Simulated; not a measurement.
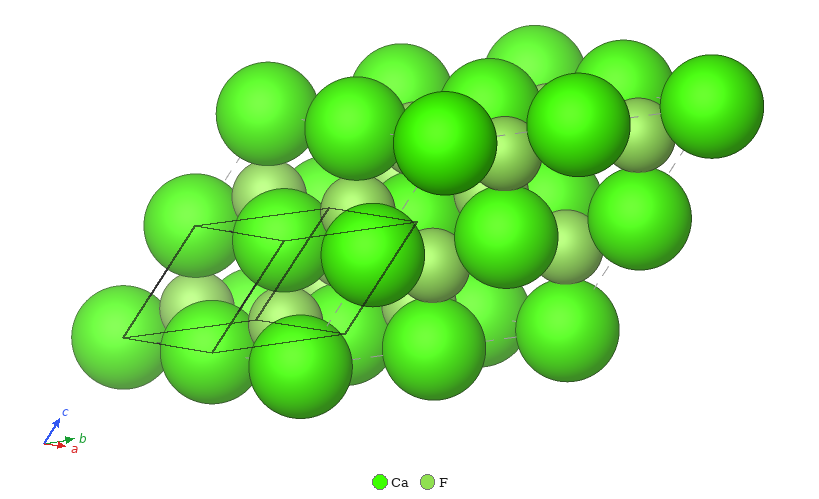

We look at a space-filling model of the crystal from a general direction. One simulation cell is drawn solid; the view covers 2×2×2 cells.

The input:
```yaml
crystal:
  lattice:
    - [0.0, 2.73125, 2.51275]
    - [2.73125, 0.0, 2.51275]
    - [2.73125, 2.73125, 0.0]
  atoms:
    - { symbol: Ca, position: [0.0, 0.0, 0.0] }
    - { symbol: F, position: [0.25, 0.25, 0.25] }
    - { symbol: F, position: [0.75, 0.75, 0.75] }
basis:
  ecutwfc: 420
kpoints:
  mp_grid: { grid: [8, 8, 8] }
hamiltonian:
  xc: pbe
scf:
  occupations: { method: gaussian, width: 0.05 }
output:
  forces: true
  stress: true
  eigenvalues: true
  write_density: true
  write_potential: true
  elf: true
  volumetric_format: npy
```
Run as:
```sh
dft run input.yaml --threads 1 --pin off --max-ram 2560MiB --backend cpu --events-out ev --progress --plain --runs-dir out
```

Computational set-up: DFT PBE, scalar-relativistic, plane waves, PAW, an energy cutoff of 420 eV, k-point mesh 8×8×8, Gaussian smearing of 0.05 eV, no spin polarisation.

Q: Is the electronic structure metallic or gapped?

A: An insulator at this level, with a gap of 7.27 eV on the k-mesh (the true edges may lie between mesh points, so the gap can be somewhat smaller).

Q: What is the computed pressure?

A: The computed pressure is 10.9 GPa (compressed: it would expand). The stress isn't hydrostatic: its largest component is 18.2 GPa in size.

The model was built from a structure as deposited in the Crystallography Open Database. The cell was then strained or its atoms displaced on purpose. An electronic-structure calculation with the program was run on it.

At this level of theory the run's own cell isn't at rest (compressed, at 11 GPa), so its distances can differ from those at equilibrium, the more so the softer the solid.

The PBE single point behind this (3 atoms in its input) took 3 s of wall time on one thread of Arm Neoverse V1, with a peak memory of 0.3 GiB. The host was shared, and the program was a development build.
